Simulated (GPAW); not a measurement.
# SiC (Moissanite 6H) (P6_3mc) in GPAW: reference runs

Aim: a first look at SiC (Moissanite 6H) with PBE, on the cell as given.

All numbers are computed with GPAW 26.7.0; they aren't measurements. Logs are shortened: lines on timing, memory, paths and dates and some standing lists are left out, and cuts for length are marked. The log counts tension as positive stress, the text compression.

## 1. The structure

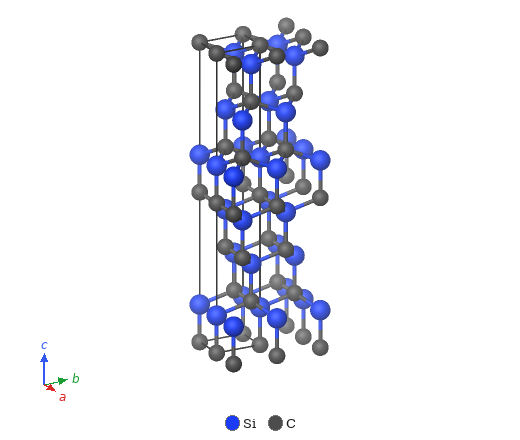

The structure, seen slightly off an axis (silicon blue, carbon dark grey).

## 2. Single point, PBE

The input, run.py:

```python
from ase import Atoms
from ase.dft.bandgap import bandgap
from ase.io import write
from ase.units import Bohr, GPa
from gpaw import GPAW, PW
from gpaw.elf import elf_from_dft_calculation

atoms = Atoms(['Si', 'Si', 'Si', 'Si', 'Si', 'Si', 'C', 'C', 'C', 'C', 'C', 'C'],
              cell=[[3.095, 0.0, 0.0],
                    [-1.5475, 2.6803486247, 0.0],
                    [0.0, 0.0, 15.17]],
              scaled_positions=[[0.6666666667, 0.3333333333, 0.4583],
                                [0.3333333333, 0.6666666667, 0.9583],
                                [0.6666666667, 0.3333333333, 0.7917],
                                [0.3333333333, 0.6666666667, 0.2917],
                                [0.0, 0.0, 0.625],
                                [0.0, 0.0, 0.125],
                                [0.6666666667, 0.3333333333, 0.3333],
                                [0.3333333333, 0.6666666667, 0.8333],
                                [0.6666666667, 0.3333333333, 0.6667],
                                [0.3333333333, 0.6666666667, 0.1667],
                                [0.0, 0.0, 0.5],
                                [0.0, 0.0, 0.0]],
              pbc=True)

calc = GPAW(mode=PW(800),
            xc='PBE',
            kpts={'size': (10, 10, 2), 'gamma': True},
            occupations={'name': 'fermi-dirac', 'width': 0.05},
            nbands=46,
            convergence={'density': 1e-05, 'energy': 1e-05},
            maxiter=150,
            txt='gpaw.txt')
atoms.calc = calc
energy = atoms.get_potential_energy()
forces = atoms.get_forces()
stress = atoms.get_stress()
calc.write('gs.gpw')
write('result.traj', atoms)
print(f'Energy: {energy:.6f} eV')
print('Forces (eV/A):')
print(forces.round(4))
print('Stress (GPa):', (stress / GPa).round(3))
print('Fermi level:', round(calc.get_fermi_level(), 4), 'eV')
print(f'Gap: {bandgap(calc)[0]:.4f} eV, direct: {bandgap(calc, direct=True)[0]:.4f} eV')

# fields on the real-space grid
write('density.cube', atoms, data=calc.get_pseudo_density() * Bohr**3)
write('potential.cube', atoms, data=calc.get_electrostatic_potential())
write('elf.cube', atoms, data=elf_from_dft_calculation(calc).data)
```

Potentials or basis: GPAW PAW data sets (gpaw-data 1.2.1), pw.

Launch:

```bash
$ OMP_NUM_THREADS=1 python run.py
```

gpaw.txt:

```text
__  _  _
 | _ |_)|_||  |
 |__||  | ||/\| - 26.7.0

Input parameters:
  mode=PW(ecut=800.0),
  convergence={'density': 1e-05, 'energy': 1e-05},
  kpts=MonkhorstPack(size=(10, 10, 2), gamma=True),
  maxiter=150,
  nbands=46,
  occupations=Occupations(name='fermi-dirac', width=0.05),
  xc=XC(name='PBE')

Diagonalizing LCAO Hamiltonian
Converting LCAO to pw mode

         Si

         C

            Si

            C
       Si

       C    Si

         Si C

         C

       Si

       C

Atoms  # Å, Bohr magnetons
|    | symbol |         x |        y |         z |    initial magnetic moments |
|----|--------|-----------|----------|-----------|-----------------------------|
|  0 |     Si |  1.547500 | 0.893450 |  6.952411 | ( 0.0000,  0.0000,  0.0000) |
|  1 |     Si | -0.000000 | 1.786899 | 14.537411 | ( 0.0000,  0.0000,  0.0000) |
|  2 |     Si |  1.547500 | 0.893450 | 12.010089 | ( 0.0000,  0.0000,  0.0000) |
|  3 |     Si | -0.000000 | 1.786899 |  4.425089 | ( 0.0000,  0.0000,  0.0000) |
|  4 |     Si |  0.000000 | 0.000000 |  9.481250 | ( 0.0000,  0.0000,  0.0000) |
|  5 |     Si |  0.000000 | 0.000000 |  1.896250 | ( 0.0000,  0.0000,  0.0000) |
|  6 |      C |  1.547500 | 0.893450 |  5.056161 | ( 0.0000,  0.0000,  0.0000) |
|  7 |      C | -0.000000 | 1.786899 | 12.641161 | ( 0.0000,  0.0000,  0.0000) |
|  8 |      C |  1.547500 | 0.893450 | 10.113839 | ( 0.0000,  0.0000,  0.0000) |
|  9 |      C | -0.000000 | 1.786899 |  2.528839 | ( 0.0000,  0.0000,  0.0000) |
| 10 |      C |  0.000000 | 0.000000 |  7.585000 | ( 0.0000,  0.0000,  0.0000) |
| 11 |      C |  0.000000 | 0.000000 |  0.000000 | ( 0.0000,  0.0000,  0.0000) |

Unit cell  # Å
| periodic |         x |        y |         z |   lengths |     angles |
|----------|-----------|----------|-----------|-----------|------------|
|      yes |  3.095000 | 0.000000 |  0.000000 |  3.095000 |  90.000000 |
|      yes | -1.547500 | 2.680349 |  0.000000 |  3.095000 |  90.000000 |
|      yes |  0.000000 | 0.000000 | 15.170000 | 15.170000 | 120.000000 |

Number of symmetries: 6
Symmetry operations  # r_c * U_cc + t_c -> r_c
|   | kind |            matrix            |
|---|------|------------------------------|
| 0 |  σ   |  1, 1, 0,  0,-1, 0,  0, 0, 1 |
| 1 |  E   |  1, 0, 0,  0, 1, 0,  0, 0, 1 |
| 2 |  C3  |  0, 1, 0, -1,-1, 0,  0, 0, 1 |
| 3 |  σ   |  0,-1, 0, -1, 0, 0,  0, 0, 1 |
| 4 |  σ   | -1, 0, 0,  1, 1, 0,  0, 0, 1 |
| 5 |  C3  | -1,-1, 0,  1, 0, 0,  0, 0, 1 |

BZ-sampling:
  Number of BZ points: 200
  Number of IBZ points: 28

  Monkhorst-Pack size: [10, 10, 2]
  Monkhorst-Pack shift: [0.05, 0.05, 0.25]

K-points  # in reciprocal-cell coordinates
|     |                                coordinates |     weight |
|-----|--------------------------------------------|------------|
|   0 | (  0.00000000,   0.00000000,   0.00000000) | 0.00500000 |
|   1 | (  0.00000000,   0.00000000,   0.50000000) | 0.00500000 |
|   2 | (  0.10000000,   0.00000000,   0.00000000) | 0.03000000 |
|   3 | (  0.10000000,   0.00000000,   0.50000000) | 0.03000000 |
|   4 | (  0.20000000,  -0.10000000,   0.00000000) | 0.03000000 |
|   5 | (  0.20000000,  -0.10000000,   0.50000000) | 0.03000000 |
|   6 | (  0.20000000,   0.00000000,   0.00000000) | 0.03000000 |
|   7 | (  0.20000000,   0.00000000,   0.50000000) | 0.03000000 |
|   8 | (  0.30000000,  -0.10000000,   0.00000000) | 0.06000000 |
|   9 | (  0.30000000,  -0.10000000,   0.50000000) | 0.06000000 |
| ... |                                            |            |
|  27 | (  0.50000000,   0.50000000,   0.50000000) | 0.01500000 |

Plane wave coefficients: 6505
Cutoff: 800.0 eV

Spin-components: 1 (collinear spins)
Bands:           46
Projectors:      60
Spin-degeneracy: 2
Datatype:        complex128

Parallelization:
  kpt:    1
  domain: 1
  band:   1

Density:
  Valence electrons: 48.0
  Components: 1
  Grid points: [ 21  21 100]
  Charge: 0.0  # |e|

Potential:
  Grid points: [ 21  21 100]

species:
  Si:
    name:    Silicon
    Z:       14.0
    valence: 4
    core:    10
    charge:  0.0  # [|e|]
    compensation charges:
      type: gauss
      rc: 0.33  # [Å]
      lmax: 2
    cutoffs:
      filter: 1.86  # [Å]
      core: 2.06  # [Å]
    projectors
    | kind |    occ | energy [eV] | rcut [Å] |
    |------|--------|-------------|----------|
    |   3s |  2.000 |     -10.812 |    1.058 |
    |   3p |  2.000 |      -4.081 |    1.058 |
    |    s |        |      16.399 |    1.058 |
    |    p |        |      23.130 |    1.058 |
    |    d |        |       0.000 |    1.058 |

    Using partial waves for Si as LCAO basis

  C:
    name:    Carbon
    Z:       6.0
    valence: 4
    core:    2
    charge:  0.0  # [|e|]
    compensation charges:
      type: gauss
      rc: 0.20  # [Å]
      lmax: 2
    cutoffs:
      filter: 1.14  # [Å]
      core: 1.14  # [Å]
    projectors
    | kind |    occ | energy [eV] | rcut [Å] |
    |------|--------|-------------|----------|
    |   2s |  2.000 |     -13.751 |    0.635 |
    |   2p |  2.000 |      -5.284 |    0.635 |
    |    s |        |      13.461 |    0.635 |
    |    p |        |      21.927 |    0.635 |
    |    d |        |       0.000 |    0.635 |

    Using partial waves for C as LCAO basis

Reference energy: -53483.834194  # eV

eigensolver:
  PPCG
  Converge bands: occupied
  niter=2

density mixing:
  MSR1-Mixer
  Pratt-step length: 0.05
  Maximum mixing coefficient: 0.75
  Old densities: 10
  SVD Regularization: 0.005
  Good broyden scale: 1.0
  Trust region scale: 1.0
  Backstep threshold: 4.0
  History deletion threshold: 6.0
  Fourier metric: weight=20.0, sigma=0.015

occupation numbers:
  Fermi-Dirac:
    width: 0.0500  # eV

poisson solver:
  ecut: 6400.0  # eV

xc functional:
  name: PBE with 2 nearest neighbor stencil

convergence criteria:
- Maximum integral of absolute [dens]ity change: 1e-05 electrons / valence electron
- Maximum [total energy] change in last 3 cyles: 1e-05 eV / valence electron
- Maximum integral of absolute [eigenst]ate change: 4e-08 eV^2 / valence electron
maximum number of iterations: 150

SCF iterations
|iter     | |      energy | eigst |  dens |
|---------|-|-------------|-------|-------|
|iter:   1| |  -99.307372 | -0.11 |       |
|iter:   2| |  -97.310370 | -2.11 | -0.58 |
|iter:   3| |  -90.802489 | -0.29 | -0.61 |
|iter:   4| |  -89.898644 | -1.36 | -1.12 |
|iter:   5| |  -89.936743 | -2.57 | -1.53 |
|iter:   6| |  -89.921632 | -3.36 | -2.13 |
|iter:   7| |  -89.921760 | -4.84 | -2.62 |
|iter:   8| |  -89.921808c| -5.85 | -3.07 |
|iter:   9| |  -89.921811c| -6.87 | -3.75 |
|iter:  10| |  -89.921810c| -7.61c| -4.18 |
|iter:  11| |  -89.921810c| -7.50c| -4.45 |
|iter:  12| |  -89.921810c| -8.79c| -5.42c|

Converged in 12 steps
Energy contributions relative to reference atoms: (reference = -53483.834194)

Energy contributions:
  Kinetic:          88.753517
  Coulomb:         -75.317249
  Zero:             -0.078424
  External:          0.000000
  Xc:             -103.279654
  Entropy:          -0.000000
  Spinorbit:         0.000000
  ----------------------------
  Free energy:     -89.921810
  Extrapolated:    -89.921810

dipole moment: (-12.808080, -22.184245, -18.057732)  # |e|*Ang

Fermi level: 9.143
Eigenvalues  # (at kpt = [0.000, 0.000, 0.000])
| band index |      eig [eV] | occ [0-2] |
|------------|---------------|-----------|
|          0 |        -7.219 |     2.000 |
|        ... |               |           |
|         16 |         7.292 |     2.000 |
|         17 |         7.754 |     2.000 |
|         18 |         7.754 |     2.000 |
|         19 |         7.847 |     2.000 |
|         20 |         7.847 |     2.000 |
|         21 |         8.100 |     2.000 |
[... 8 lines left out ...]
|         30 |        14.965 |     0.000 |
|         31 |        14.965 |     0.000 |
|        ... |               |           |
|         45 |        17.720 |     0.000 |

Gap: 2.017 eV
Transition (v -> c):
  (s=0, k=0, n=23, [0.00, 0.00, 0.00]) -> (s=0, k=26, n=24, [0.50, 0.50, 0.00])
Direct/indirect transitions are different
Direct gap: 3.112 eV
Transition at: (s=0, k=26, n=23, [0.50, 0.50, 0.00])

Forces  # eV/Ang
|        x |       y |        z |
|----------|---------|----------|
|  0.00000 | 0.00000 |  0.05132 |  # Si   0
| -0.00000 | 0.00000 |  0.05132 |  # Si   1
| -0.00000 | 0.00000 |  0.02516 |  # Si   2
|  0.00000 | 0.00000 |  0.02516 |  # Si   3
| -0.00000 | 0.00000 |  0.04311 |  # Si   4
|  0.00000 | 0.00000 |  0.04311 |  # Si   5
|  0.00000 | 0.00000 | -0.01343 |  # C    6
| -0.00000 | 0.00000 | -0.01343 |  # C    7
|  0.00000 | 0.00000 |  0.03512 |  # C    8
| -0.00000 | 0.00000 |  0.03512 |  # C    9
|  0.00000 | 0.00000 | -0.14127 |  # C   10
|  0.00000 | 0.00000 | -0.14127 |  # C   11

Stress tensor  # eV/Ang^3
|         x |         y |         z |
|-----------|-----------|-----------|
| -0.007173 |  0.000000 | -0.000000 |
| -0.000000 | -0.007173 |  0.000000 |
| -0.000000 |  0.000000 | -0.012085 |

# Writing to gs.gpw (mode='')
```

stdout:

```text
Energy: -89.921810 eV
Forces (eV/A):
[[ 0.      0.      0.0513]
 [-0.      0.      0.0513]
 [-0.      0.      0.0252]
 [ 0.      0.      0.0252]
 [-0.      0.      0.0431]
 [ 0.      0.      0.0431]
 [ 0.      0.     -0.0134]
 [-0.      0.     -0.0134]
 [ 0.      0.      0.0351]
 [-0.      0.      0.0351]
 [ 0.      0.     -0.1413]
 [ 0.      0.     -0.1413]]
Stress (GPa): [-1.149 -1.149 -1.936  0.    -0.     0.   ]
Fermi level: 9.1427 eV
Gap: 2.0166 eV, direct: 3.1117 eV
```

Run time: 3.9 min. Hardware: 1 thread of Arm Neoverse V1, shared host; peak memory 0.4 GiB.

What came out:

```yaml
Free_energy: -89.9218 eV
Pressure: 1.4 GPa
Largest_force: 0.141 eV/Å
Band_gap_on_the_k_mesh: 2.02 eV, indirect (least direct gap 3.11 eV)
```

Forces on the atoms (eV/Å):
```
Si   0.000  0.000  0.051
Si   0.000  0.000  0.051
Si   0.000  0.000  0.025
Si   0.000  0.000  0.025
Si   0.000  0.000  0.043
Si   0.000  0.000  0.043
C    0.000  0.000 -0.013
C    0.000  0.000 -0.013
C    0.000  0.000  0.035
C    0.000  0.000  0.035
C    0.000  0.000 -0.141
C    0.000  0.000 -0.141
```

Levels at points of the mesh, in eV from the valence-band top:
```tsv
k point	band 22	band 23	band 24	band 25	band 26	band 27
(0.00, 0.00, 0.00)	-0.05	0.00	0.00	5.04	5.21	5.62
(0.00, 0.00, 0.50)	-0.10	-0.10	-0.10	5.11	5.11	5.85
(0.50, 0.50, 0.00)	-1.77	-1.66	-1.10	2.02	2.20	3.18
(0.50, 0.50, 0.50)	-1.71	-1.30	-1.30	2.05	2.05	3.40
```

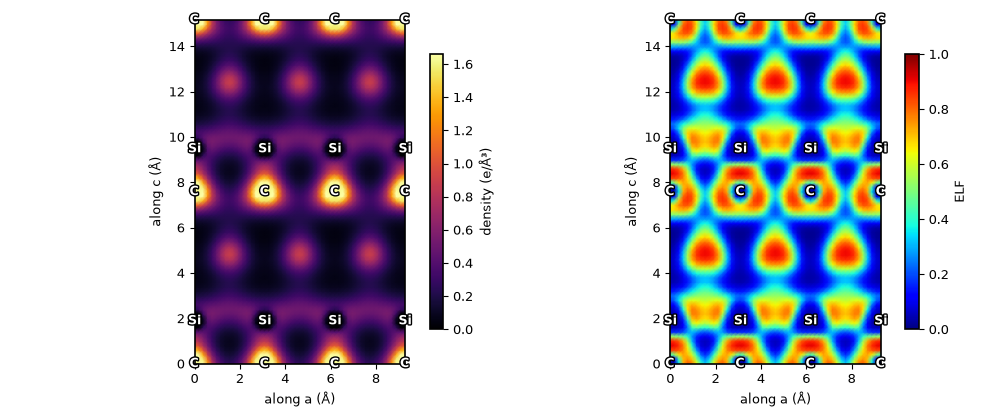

Density (left) and ELF (right) in the ac plane at y = 0.000 (fractional), which holds Si and C. Only atoms in the plane are labelled. Both are smooth PAW fields of the valence electrons: close to the nuclei they are not physical.

ELF peaks at 0.91 on the C–Si line, 0.8 Å from C.
